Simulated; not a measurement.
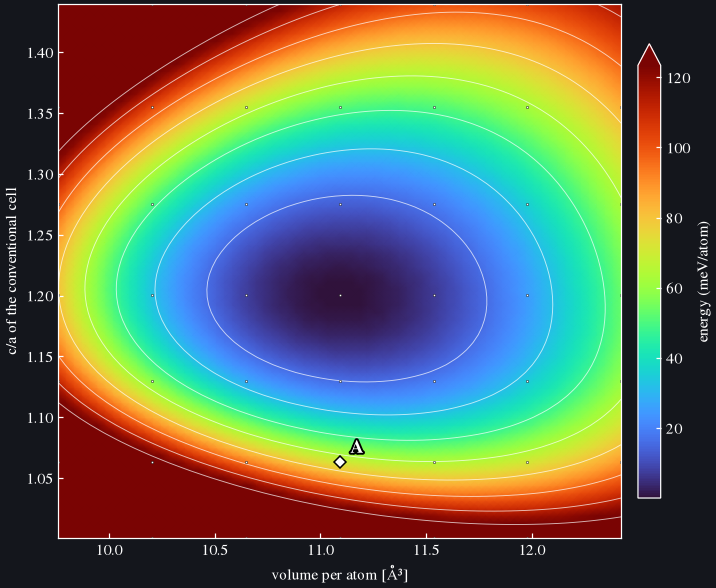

MgO (P6_3/mmc, No. 194; 4 atoms in the cell). The energy is mapped over volume and the cell's shape. First axis: volume per atom. Second axis: c/a of the conventional cell. Nothing is relaxed (symmetry fixes all fractional coordinates). The grid has 7 × 7 points. Points are written as (first, second). Energies are in meV/atom, from the lowest grid point. The calculation used DFT PBEsol, scalar-relativistic, plane waves, PAW. Settings: cutoff 520 eV, k-mesh 9×9×6 in the order of the run's cell vectors, gaussian smearing 0.05 eV, no spin polarisation.

The picture shows a smooth colour map with a few white contour lines, dots at the grid points, one colour for all values above the top of the scale, the point A. Between grid points the surface is interpolated.

Which way does the force act at A, and how strong is it?

Answer. A, at (11.09 Å³, 1.063), is not a stationary point. The computed force is 32 meV/atom for each Å³ towards larger values of volume per atom and 1200 meV/atom for each unit towards larger values of c/a of the conventional cell.

PAW datasets: the set soft_1.

The run behind this (4 atoms in its input) took 5.7 min (wall time) on one thread of Arm Neoverse N1. Command: `dft run input.yaml --threads 1 --pin off --max-ram 2048MiB --backend cpu --events-out ev --progress --plain --runs-dir out`. The host was shared, so the time is rough. The program was a development build.
